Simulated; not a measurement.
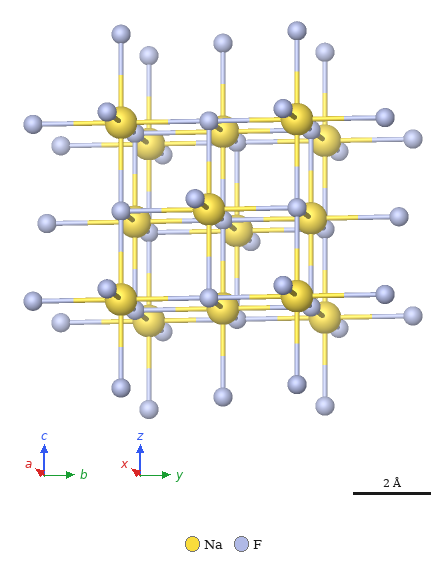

A scan of crystalline NaF (Fm-3m): the cell is strained equally along x and y and separately along z, with the atoms kept at their fractional coordinates. x, y and z are the Cartesian axes of the input. The picture shows the reference cell. The picture is a ball-and-stick view of the conventional cell (4 times the calculation's cell), seen along the a axis, with a slight tilt. Lengths and directions refer to the drawn axes.

Theory: DFT PBE, scalar-relativistic, plane waves, PAW. (plane-wave cutoff 420 eV; k-point mesh 8 × 8 × 8; occupations gaussian; smearing width 0.05 eV; no spin polarisation). Energies (free energies at the smearing named) are counted from the cell as listed in its source, which wasn't relaxed.

Input
```yaml
crystal:
  lattice:
    - [0.0, 2.3233, 2.3233]
    - [2.3233, 0.0, 2.3233]
    - [2.3233, 2.3233, 0.0]
  atoms:
    - { symbol: Na, position: [0.0, 0.0, 0.0] }
    - { symbol: F, position: [0.5, 0.5, 0.5] }
basis:
  ecutwfc: 420
kpoints:
  mp_grid: { grid: [8, 8, 8] }
hamiltonian:
  xc: pbe
scf:
  occupations: { method: gaussian, width: 0.05 }
output:
  forces: true
  stress: true
  eigenvalues: true
```

Command:
```bash
dft run input.yaml --threads 1 --pin off --max-ram 2560MiB --backend cpu --events-out ev --progress --plain --runs-dir out
```

Give the energy at each point on a grid with rows −0.050, −0.025, 0.000, 0.025, 0.050 and columns −0.050, −0.025, 0.000, 0.025, 0.050 (strain along x and y; strain along z).

Answer. Rows: strain along x and y; columns: strain along z; values in meV/atom.

```tsv
	−0.050	−0.025	0.000	0.025	0.050
−0.050	73.9	55.4	44.5	39.1	37.8
−0.025	38.2	22.2	13.6	10.5	11.3
0.000	19.7	6.2	0.0	−1.0	1.8
0.025	14.1	3.1	−0.9	0.4	5.2
0.050	18.2	9.5	7.8	11.2	18.2
```

In pairs of (strain along x and y; strain along z): the lowest computed point lies at (0.000, 0.025) (−1.0 meV/atom), the highest at (−0.050, −0.050) (73.9 meV/atom). The valley is tilted: raising the in-plane strain is made harder by raising the strain along z. Over the ranges scanned the energy rises more along the first axis, the in-plane strain. The pressure runs from −3.9 GPa at (0.050, 0.050) to 13.0 GPa at (−0.050, −0.050).

As a map, interpolated between the computed points (dots):

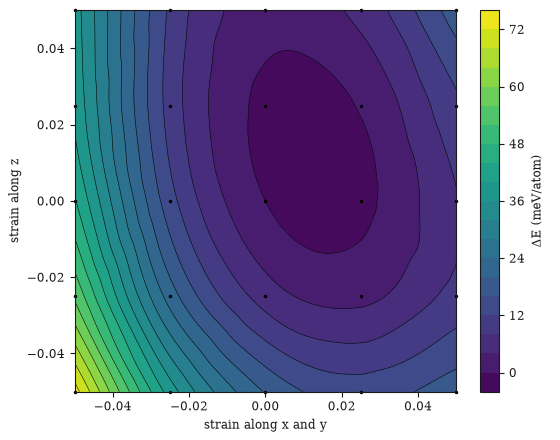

Time and hardware: 25 of the runs behind this (PBE single point; inputs of 2 atoms) took 0.86 to 1.9 s of wall time each (median 1.3 s), on one thread of Arm Neoverse V1. The hosts were shared with other jobs. The program was a development build.
